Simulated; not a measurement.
**Run report: WN₂, single-point calculation (part 1 of 2)**

- system: WN₂ (slab, 15 atoms in the cell)
- method: DFT PBEsol, scalar-relativistic, plane waves, PAW, no spin polarisation

The structure derives from an entry of the Crystallography Open Database. It belongs to a series of runs on one base structure; here: (0 1 2) slab cut from the bulk. Figures and captions count atoms from 1; the log counts them from 0 in places.

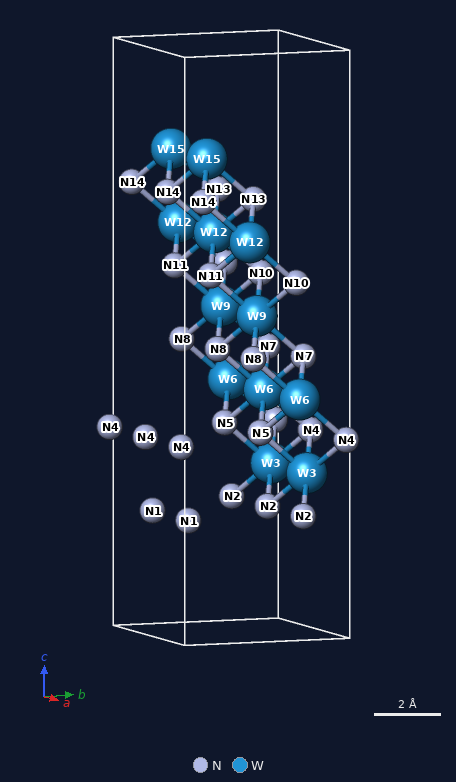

The input geometry (ball-and-stick view of the 2 × 1 repeat of the cell, with the vacuum cut short, seen slightly off an axis; atoms are numbered from 1 in the order of the input). An atom can appear more than once, as a periodic image. Near neighbours in the periodic cell (some may lie outside the picture): N has 1 W at 2.01 Å; N has 2 W at 2.01 Å; W has 6 N at 2.01 Å; N has 3 W at 2.01 Å; W has 3 N at 2.01 Å.

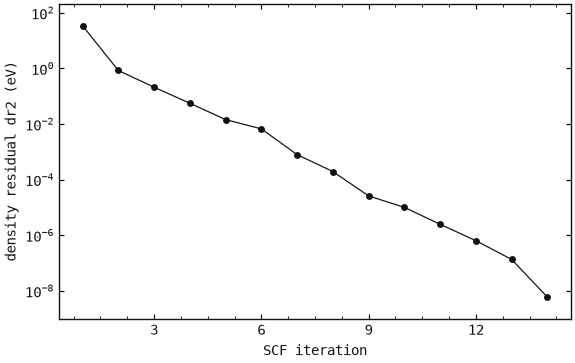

Convergence of the self-consistent field: density residual dr2 against the SCF iteration. The residual falls at every step.

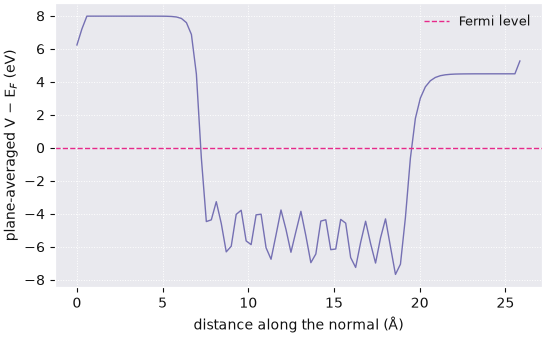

Plane average of the electrostatic potential energy of an electron across the cell, from the Fermi level. The vacuum level lies 4.49 eV above the Fermi level on the upper side and 7.98 eV on the lower.

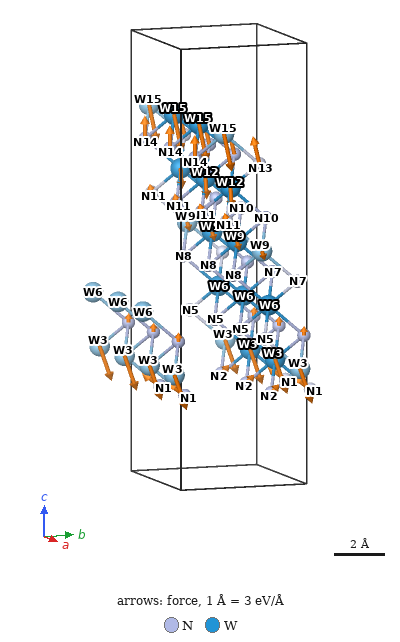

Forces on the atoms as orange arrows (ball-and-stick view of the 2 × 1 repeat of the cell, with the vacuum cut short, seen slightly off an axis; neighbours outside the cell are drawn fainter; atoms are numbered from 1 in the order of the input). The largest act on W15 (4.86 eV/Å); W3 (4.67 eV/Å); N13 (3.55 eV/Å); N1 (2.92 eV/Å), among others. The geometry is not a stationary point of this energy.

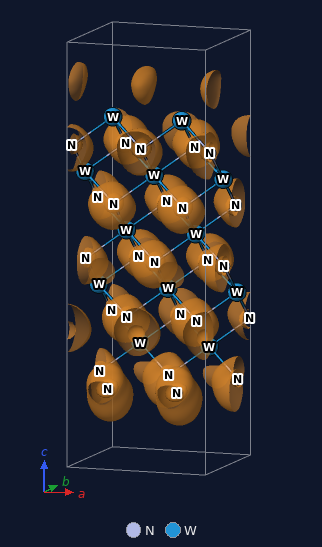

Isosurface of the electron localisation function at 0.65 (orange), seen slightly off an axis. Core shells and regions of very low density are left out. Sticks mark near contacts. Values along some short contacts: W–N (2.01 Å): the ELF is about 0.30 at the midpoint; a polar contact without a shared pair, in a metal. The fields are those of the smooth PAW valence density.

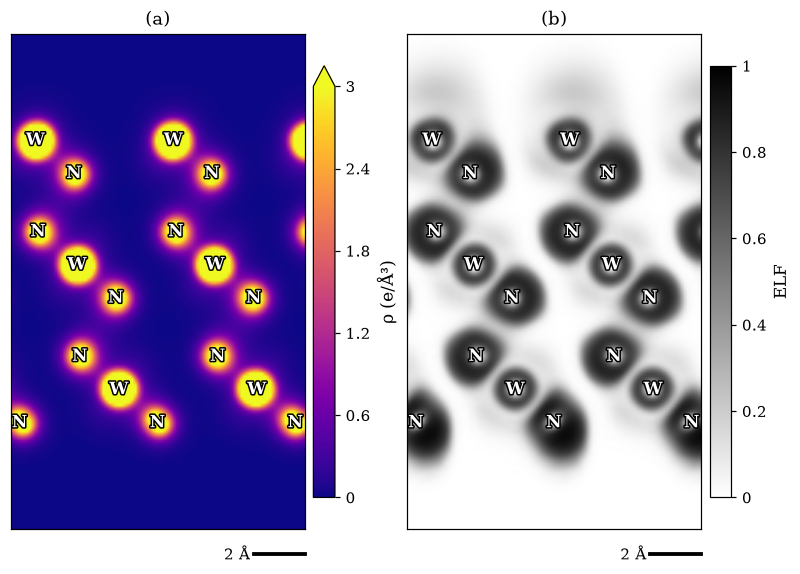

(a) valence pseudo-density; (b) electron localisation function on the (100) plane of the calculation cell, a cut from vacuum to vacuum. W–N (2.01 Å): the density is about 0.98 e/Å³ at the midpoint; the ELF is about 0.30 at the midpoint; no shared pair; the contact is polar. The density dies away to nearly zero in the vacuum. The strong features right at W lie inside the PAW spheres (semicore, d or f shells) and say nothing about bonding.

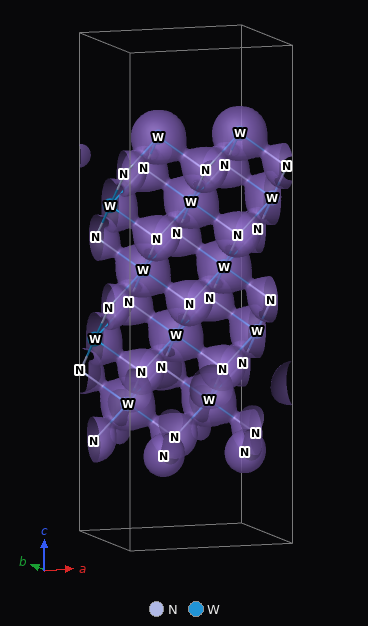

Isosurface of the valence charge density (pseudo) at 0.8 e/Å³ (purple), seen slightly off an axis. Sticks mark near contacts. At this value the density is joined into chains; it holds about 70 % of the electrons treated as valence (semicore included). On the grid the lowest density along these lines, outside the cores, is 0.96 e/Å³ (W–N, 2.01 Å).

The input and output of the run follow.

Input file
```yaml
crystal:
  lattice:
    - [2.9919865307, 0.0, 0.0]
    - [0.0, 5.4371904754, 0.0]
    - [0.0, 0.0, 26.1360126119]
  atoms:
    - { symbol: "N", position: [0.5, 0.1303768206, 0.2869603758] }
    - { symbol: "N", position: [0.0, 0.7182181933, 0.2930833671] }
    - { symbol: W, position: [0.5, 0.8485950139, 0.337023844] }
    - { symbol: "N", position: [0.0, 0.9789718345, 0.3809643208] }
    - { symbol: "N", position: [0.5, 0.5668132073, 0.3870873122] }
    - { symbol: W, position: [0.0, 0.6971900278, 0.431027789] }
    - { symbol: "N", position: [0.5, 0.8275668484, 0.4749682659] }
    - { symbol: "N", position: [0.0, 0.4154082212, 0.4810912572] }
    - { symbol: W, position: [0.5, 0.5457850418, 0.5250317341] }
    - { symbol: "N", position: [0.0, 0.6761618623, 0.568972211] }
    - { symbol: "N", position: [0.5, 0.2640032351, 0.5750952023] }
    - { symbol: W, position: [0.0, 0.3943800557, 0.6190356792] }
    - { symbol: "N", position: [0.5, 0.5247568763, 0.662976156] }
    - { symbol: "N", position: [0.0, 0.112598249, 0.6690991474] }
    - { symbol: W, position: [0.5, 0.2429750696, 0.7130396242] }
basis:
  ecutwfc: 420
kpoints:
  mp_grid: { grid: [12, 7, 1] }
hamiltonian:
  xc: pbesol
scf:
  occupations: { method: gaussian, width: 0.05 }
output:
  forces: true
  eigenvalues: true
  write_density: true
  write_potential: true
  elf: true
  volumetric_format: npy
efield:
  axis: 3
  dipole_correction: true
  ramp_width: 0.04
```

Launched with:
```bash
dft run input.yaml --threads 4 --pin off --max-ram 9216MiB --backend cpu --events-out ev --progress --plain --runs-dir out
```

Log
```
Engine: dft, x86_64-unknown-linux-gnu
Pseudopotentials: kind: paw
Pseudopotential: N, paw, valence charge 5, recommended cutoff 420 eV (normal), N.paw
Pseudopotential: W, paw, valence charge 14, recommended cutoff 420 eV (normal), W.paw
Functional definition: PBEsol
  exchange = pbesol_x
  correlation = pbesol_c
Crystal: 15 atoms, lattice volume = 425.181 Å³
Basis set: ecut = 420 eV, 8237 PW (Γ), exchange–correlation on 40×80×360 points (8 copies of the dense FFT grid, shifted against one another)
Bands: 75, of which v1, the nominal top of the filled ones, is band 60 counted from 1 (59 counted from 0)
Symmetry: 2 space group operations
Space group: Pm (ITA 6), of the structure as read, at distance tolerance 7.5e-5 Å
k-points: 28 of 84 (time reversal used)
Non-local potential: N, projectors of the file, l = 0: 2, l = 1: 2, l = 2: 1
Non-local potential: W, projectors of the file, l = 0: 3, l = 1: 2, l = 2: 2, l = 3: 1
PAW form: soft (Blöchl's): semilocal exchange-correlation on the pseudo side does not see the compensation charge
PAW frozen core: N, regenerated for the run's functional, and the local potential with it (the file was generated under x = pbe(κ = 0.804, μ = 0.2195149727645171), c = pbe(β = 0.06672455060314922))
PAW frozen core: W, regenerated for the run's functional, and the local potential with it (the file was generated under x = pbe(κ = 0.804, μ = 0.2195149727645171), c = pbe(β = 0.06672455060314922))
PAW one-centre angular grid: N, 110 points (default); XC on 64 Gauss nodes
PAW one-centre angular grid: W, 590 points (default); XC on 64 Gauss nodes
Initial density: superposition of atomic densities (neutral atoms: chi_scale 0, normalization atom), corrected by the library's trained network
Initial wavefunctions: pseudopotential atomic-orbital guess
Functional: x = pbesol(κ = 0.804, μ = 0.12345679012345678), c = pbesol(β = 0.046)
```

The PBEsol single point behind this (15 atoms in its input) took 33 s of wall time on 4 threads of Intel Xeon Platinum 8259CL (Skylake/Cascade Lake), with a peak memory of 1.4 GiB. The host was shared with other jobs. The program was a development build.
